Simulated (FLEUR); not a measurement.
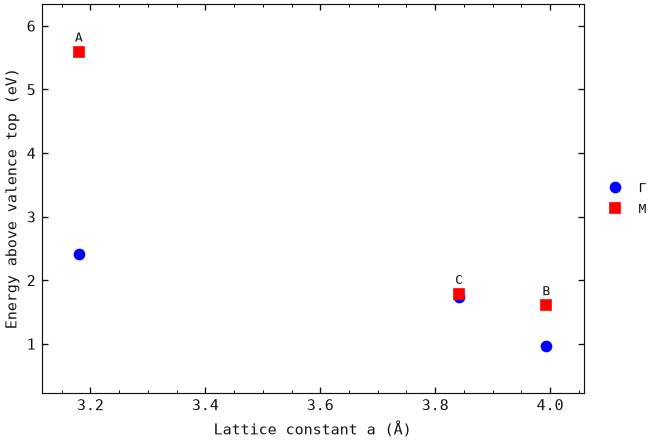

Lowest conduction level at each named k point, counted from the valence-band top at Γ, for three wurtzite crystals against the lattice constant, each in its database cell. All by FLEUR with r2SCAN, without spin-orbit coupling, no moments; potentials: all-electron.

### Which letter is which compound? They are GaP, GaN and GaAs.

A is GaN; B is GaAs; C is GaP.

### How does the value at Γ change from N to As?

GaN 2.41, GaP 1.74 and GaAs 0.97 eV: it falls at each step to the heavier element.

```csv
compound,a (Å),k mesh,Γ (eV),M (eV)
GaN,3.180,10×10×5,2.41,5.60
GaP,3.842,8×8×4,1.74,1.79
GaAs,3.994,8×8×4,0.97,1.61
```

The meta-GGA is that of a development version, with a GGA for the radial functions and cores and without core tails. LDA, GGA and most meta-GGA functionals understate gaps. The usual form of GaP is zincblende. GaAs: spin-orbit coupling is left out, which matters for As. The usual form of GaAs is zincblende. The cells aren't all at rest for this functional, so they lie at different pressures.

Time and hardware: 3 timed runs behind this (r2SCAN band structure; inputs of 4 atoms) took 3.1 to 6.5 min of wall time each, on 1 to 4 threads or MPI ranks of Arm Neoverse V1 or Intel Xeon Platinum 8488C (Sapphire Rapids). The hosts were shared, so the times are rough.
